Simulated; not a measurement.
**Run report: Ti₄O₅, single-point calculation (part 2 of 2)**

Continued. System: Ti₄O₅ (I4/m, 54 atoms in the cell). Method: DFT PBE, scalar-relativistic, plane waves, PAW, no spin polarisation; cutoff 420 eV, 2×2×1 k-mesh, Gaussian smearing of 0.05 eV. The structure derives from a Materials Project entry.

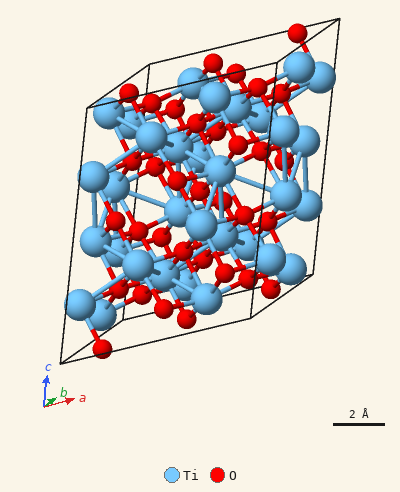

The input geometry (ball-and-stick view of the cell of the calculation, seen slightly off an axis). An atom can appear more than once, as a periodic image.

Output, continued
```
  atom  45  O      0.07408492    -0.00597863    -0.14137058
  atom  46  O      0.07408492    -0.00597863    -0.14137058
  atom  47  O      0.07408492    -0.00597863    -0.14137058
  atom  48  O      0.07408492    -0.00597863    -0.14137058
  atom  49  O      0.00000000     0.00000000     0.00000000
  atom  50  O      0.00000000     0.00000000     0.00000000
  atom  51  O      0.00000000     0.00000000     0.00000000
  atom  52  O      0.00000000     0.00000000     0.00000000
  atom  53  O     -0.00000000     0.00000000     0.00000000
  atom  54  O      0.00000000     0.00000000     0.00000000
  max |Σ_I F_I| component: 1.39e-16 eV/Å
--- Band table (eV) ---
  k-point 0: bands = ["-42.9332", "-42.8920", "-42.8747", "-42.8732", "-42.8732", "-42.8665", "-42.8665", "-42.8553", "-42.8553", "-42.8489", ... 61 levels left out ..., "-19.1122", "-19.0507", "-19.0453", "-19.0431", "-19.0103", "-18.9984", "-18.9876", "-18.9876", "-18.9869", "-18.9869", "-18.9779", "-18.9779", "-18.9717", "-18.9717", "-18.9536", "-18.9536", "-18.9287", "-18.9287", "-18.9212", "-18.9146", "-18.8986", "-18.8986", "-18.8933", "-18.8932", "-18.8932", "-6.4519", "-5.9344", "-5.6231", "-5.5387",
      "-5.5290", "-5.5290", "-5.5143", "-5.5143", "-5.4185", "-5.4127", "-5.4006", "-5.4006", "-5.3976", "-5.3803", "-5.3803", "-5.3560", "-5.3560", "-5.2814", "-5.2814", "-5.2146", "-5.2146", "-5.2108", "-5.2023", "-5.2023", "-5.0498", "-5.0492", "-5.0492", "-5.0327", "-5.0055", "-5.0055", "6.6508", "6.6508", "6.7328", "6.7328", "6.8723", "6.8723", "6.9734", "6.9734", "7.1827", "7.1827", "7.2236", "7.2236", "7.2559", "7.2945",
      "7.2945", "7.4019", "7.4162", "7.4162", "7.4691", "7.4695", "7.4695", "7.4906", "7.4935", "7.7053", "7.7332", "7.7967", "7.7967", "7.8365", "7.9849", "8.0372", "8.0432", "8.0432", "8.0661", "8.0661", "8.1358", "8.1358", "8.1705", "8.1705", "8.3062", "8.3095", "8.3095", "8.3673", "8.3673", "8.3800", "8.3826", "8.4514", "8.4514", "8.4634", "8.4766", "8.4766", "8.5963", "8.5996", "8.6033", "8.6033",
      "8.7525", "8.8519", "8.8519", "8.8776", "8.8806", "8.9347", "8.9347", "8.9355", "9.0167", "9.0167", "9.0731", "9.0772", "9.0772", "9.1365", "9.1365", "9.2066", "9.2785", "9.2785", "9.3627", "9.3627", "9.3841", "9.7479", "9.7549", "9.7549", "9.8400", "9.8818", "9.8818", "9.9709", "10.2419", "10.2419", "10.2707", "10.2707", "10.3033", "10.4629", "10.5403", "10.5423", "12.7546", "13.4766", "13.4766", "13.9234",
      "14.1340", "14.1454", "14.1971", "14.1971", "14.4034", "14.4034", "14.5695", "14.5695", "14.6388", "14.6593", "14.8815", "14.8815", "14.9111", "14.9111", "15.1177", "15.3878", "15.4741", "15.5288", "15.5896", "15.5896", "15.6549", "15.6549", "15.7865", "15.7865", "15.8285", "15.8353", "15.8444", "15.8447", "15.9319", "16.0007", "16.0579", "16.0579", "16.1109", "16.1239", "16.1239", "16.2052", "16.2052", "16.3152", "16.3152", "16.3187",
      "16.3285", "16.3285", "16.3487", "16.3881", "16.3881", "16.4967", "16.5253", "16.5253", "16.6687", "16.6687", "16.6878"]
  k-point 1: bands = ["-42.9107", "-42.9107", "-42.8855", "-42.8855", "-42.8736", "-42.8714", "-42.8593", "-42.8593", "-42.8526", "-42.8446", ... 61 levels left out ..., "-19.1047", "-19.0675", "-19.0675", "-19.0317", "-19.0317", "-19.0090", "-19.0090", "-19.0089", "-19.0089", "-18.9884", "-18.9884", "-18.9776", "-18.9742", "-18.9616", "-18.9491", "-18.9404", "-18.9404", "-18.9201", "-18.9139", "-18.9130", "-18.9027", "-18.9020", "-18.9020", "-18.8817", "-18.8817", "-6.1099", "-6.1099", "-5.7717", "-5.7717",
      "-5.5349", "-5.5349", "-5.5044", "-5.5012", "-5.4704", "-5.4704", "-5.4402", "-5.4402", "-5.3568", "-5.3521", "-5.3354", "-5.3354", "-5.3349", "-5.3349", "-5.2541", "-5.2514", "-5.2325", "-5.2325", "-5.1050", "-5.1050", "-5.0954", "-5.0909", "-5.0367", "-5.0367", "-4.8889", "-4.8887", "6.2208", "6.2219", "6.9117", "6.9126", "6.9254", "6.9254", "7.0538", "7.0558", "7.0849", "7.0849", "7.1876", "7.1876", "7.1922", "7.1922",
      "7.4016", "7.4031", "7.4658", "7.4658", "7.6191", "7.6191", "7.6572", "7.6583", "7.6837", "7.6837", "7.6860", "7.6860", "7.7969", "7.7969", "7.9285", "7.9311", "7.9783", "7.9811", "8.0007", "8.0007", "8.1512", "8.1512", "8.1819", "8.1845", "8.2991", "8.2991", "8.3945", "8.3971", "8.4055", "8.4055", "8.4390", "8.4390", "8.4612", "8.4631", "8.5472", "8.5472", "8.5801", "8.5808", "8.6638", "8.6638",
      "8.8236", "8.8236", "8.8451", "8.8451", "8.8883", "8.8883", "8.9676", "8.9676", "9.0999", "9.1006", "9.1824", "9.1824", "9.2688", "9.2733", "9.2810", "9.2810", "9.3526", "9.3526", "9.5565", "9.5565", "9.5608", "9.5608", "9.6082", "9.6082", "9.7196", "9.7196", "9.8050", "9.8050", "10.0077", "10.0077", "10.1194", "10.1194", "10.2756", "10.2756", "10.4139", "10.4153", "13.3763", "13.3763", "13.6536", "13.6536",
      "13.6825", "13.6825", "14.1222", "14.1222", "14.2776", "14.2787", "14.3550", "14.3550", "14.5840", "14.5840", "15.2295", "15.2295", "15.3728", "15.3748", "15.4648", "15.4648", "15.5112", "15.5128", "15.5806", "15.5806", "15.6216", "15.6216", "15.7513", "15.7513", "15.8442", "15.8476", "15.9259", "15.9259", "16.0175", "16.0202", "16.1008", "16.1027", "16.1308", "16.1308", "16.1311", "16.1311", "16.1539", "16.1584", "16.2457", "16.2457",
      "16.4001", "16.4001", "16.4030", "16.4037", "16.4859", "16.4859", "16.5367", "16.5367", "16.5559", "16.5576", "16.5794"]
  k-point 2: bands = ["-42.9111", "-42.9111", "-42.8843", "-42.8843", "-42.8736", "-42.8714", "-42.8620", "-42.8620", "-42.8526", "-42.8446", ... 61 levels left out ..., "-19.1088", "-19.0686", "-19.0686", "-19.0285", "-19.0285", "-19.0041", "-19.0041", "-19.0002", "-19.0002", "-18.9972", "-18.9972", "-18.9758", "-18.9685", "-18.9649", "-18.9583", "-18.9441", "-18.9441", "-18.9150", "-18.9148", "-18.9094", "-18.9075", "-18.8988", "-18.8988", "-18.8785", "-18.8785", "-6.1039", "-6.1039", "-5.7512", "-5.7512",
      "-5.5049", "-5.5011", "-5.4886", "-5.4886", "-5.4702", "-5.4702", "-5.4430", "-5.4430", "-5.4201", "-5.4201", "-5.3782", "-5.3782", "-5.3563", "-5.3526", "-5.2597", "-5.2597", "-5.2539", "-5.2511", "-5.0946", "-5.0908", "-5.0566", "-5.0566", "-4.9992", "-4.9992", "-4.8898", "-4.8888", "6.2229", "6.2230", "6.8864", "6.8864", "6.8921", "6.8921", "6.9091", "6.9113", "7.0529", "7.0546", "7.1551", "7.1551", "7.3296", "7.3296",
      "7.4013", "7.4018", "7.4603", "7.4603", "7.5109", "7.5109", "7.6561", "7.6581", "7.7026", "7.7026", "7.7453", "7.7453", "7.9279", "7.9324", "7.9338", "7.9338", "7.9781", "7.9824", "8.0231", "8.0231", "8.1830", "8.1854", "8.3129", "8.3129", "8.3552", "8.3552", "8.3941", "8.3975", "8.4197", "8.4197", "8.4198", "8.4198", "8.4618", "8.4619", "8.5800", "8.5812", "8.6438", "8.6438", "8.6698", "8.6698",
      "8.7603", "8.7603", "8.8275", "8.8275", "8.8834", "8.8834", "9.0991", "9.1020", "9.1432", "9.1432", "9.1954", "9.1954", "9.2311", "9.2311", "9.2702", "9.2737", "9.3326", "9.3326", "9.3944", "9.3944", "9.4147", "9.4147", "9.5085", "9.5085", "9.5609", "9.5611", "9.9295", "9.9295", "10.0114", "10.0114", "10.1390", "10.1390", "10.2931", "10.2931", "10.4139", "10.4160", "13.5020", "13.5020", "13.7118", "13.7118",
      "13.8296", "13.8296", "13.9506", "13.9506", "14.1498", "14.1498", "14.2788", "14.2792", "14.5789", "14.5789", "15.1996", "15.1996", "15.3362", "15.3362", "15.3700", "15.3702", "15.5103", "15.5143", "15.6536", "15.6536", "15.6579", "15.6579", "15.7603", "15.7603", "15.8458", "15.8486", "16.0199", "16.0226", "16.0311", "16.0311", "16.1038", "16.1071", "16.1172", "16.1172", "16.1506", "16.1564", "16.1616", "16.1616", "16.2233", "16.2233",
      "16.3977", "16.4035", "16.4242", "16.4242", "16.4263", "16.4263", "16.5547", "16.5597", "16.5828", "16.5841", "16.6390"]
  k-point 3: bands = ["-42.9000", "-42.9000", "-42.8874", "-42.8873", "-42.8873", "-42.8782", "-42.8766", "-42.8586", "-42.8513", "-42.8513", ... 61 levels left out ..., "-19.1086", "-19.0743", "-19.0721", "-19.0524", "-19.0268", "-19.0268", "-19.0221", "-19.0110", "-19.0110", "-18.9904", "-18.9904", "-18.9736", "-18.9736", "-18.9633", "-18.9633", "-18.9316", "-18.9316", "-18.9258", "-18.9258", "-18.9038", "-18.9038", "-18.8999", "-18.8999", "-18.8881", "-18.8616", "-5.9400", "-5.9400", "-5.9358", "-5.7212",
      "-5.7212", "-5.6286", "-5.6217", "-5.5759", "-5.5710", "-5.5654", "-5.5386", "-5.3960", "-5.3620", "-5.3620", "-5.2607", "-5.2607", "-5.2429", "-5.2429", "-5.2008", "-5.2008", "-5.1885", "-5.1338", "-5.1338", "-5.0585", "-5.0585", "-5.0514", "-5.0090", "-5.0090", "-4.9982", "-4.9982", "6.5832", "6.5832", "6.6203", "6.6203", "6.8486", "6.8486", "6.8641", "6.8641", "7.1212", "7.1212", "7.1499", "7.1499", "7.2551", "7.2701",
      "7.2740", "7.4028", "7.4081", "7.4699", "7.5620", "7.5620", "7.7029", "7.7336", "7.8331", "7.8331", "7.8990", "7.8990", "7.9452", "7.9452", "7.9854", "8.0167", "8.0167", "8.0388", "8.0420", "8.0420", "8.1281", "8.1281", "8.1983", "8.1983", "8.2677", "8.2677", "8.2703", "8.2703", "8.2978", "8.2978", "8.3036", "8.3355", "8.3355", "8.4620", "8.5010", "8.5010", "8.5749", "8.5749", "8.5970", "8.5989",
      "8.5989", "8.6767", "8.6767", "8.7537", "8.9404", "8.9528", "8.9528", "9.0754", "9.0776", "9.0776", "9.1519", "9.1554", "9.1789", "9.1796", "9.1804", "9.1804", "9.2093", "9.4940", "9.5652", "9.5652", "9.7020", "9.7444", "9.7473", "9.7474", "9.8390", "9.9500", "9.9698", "10.0277", "10.0277", "10.1071", "10.1071", "10.2996", "10.2996", "10.3032", "10.3144", "10.3144", "12.7524", "12.7680", "13.1955", "13.9324",
      "13.9654", "14.2601", "14.2601", "14.4387", "14.4387", "14.6442", "14.6442", "14.6632", "14.6685", "14.6808", "14.8960", "14.8960", "15.0210", "15.0210", "15.1204", "15.1204", "15.3810", "15.4620", "15.6167", "15.6167", "15.7889", "15.7889", "15.9076", "15.9076", "15.9209", "15.9480", "15.9480", "15.9869", "15.9869", "16.0001", "16.0001", "16.0042", "16.0238", "16.0238", "16.1708", "16.1708", "16.2093", "16.2093", "16.2811", "16.2811",
      "16.3289", "16.3575", "16.4566", "16.4566", "16.5053", "16.5569", "16.5665", "16.6364", "16.6364", "16.6604", "16.6604"]
```

Summary

| quantity | value |
| --- | --- |
| outcome | converged |
| space group (tolerance 0.01 Å) | I4/m (87) |
| electrons treated | 468 |
| free energy | −77086.6034 eV |
| Fermi energy | 15.320 eV |
| gap on the k-point mesh | none (metallic) |
| largest force (length of the vector) | 0.160 eV/Å |
| hardware | 8 threads of Intel Xeon @ 2.50GHz (Skylake/Cascade Lake), 64 GiB of memory available, shared host |
| wall time | 6.6 s (CPU time 47 s) |
| peak memory | 3.1 GiB |

Warnings of the run: the structure was made exactly symmetric. The k-point mesh may be coarse for a cell of this size, so the results may not be converged.
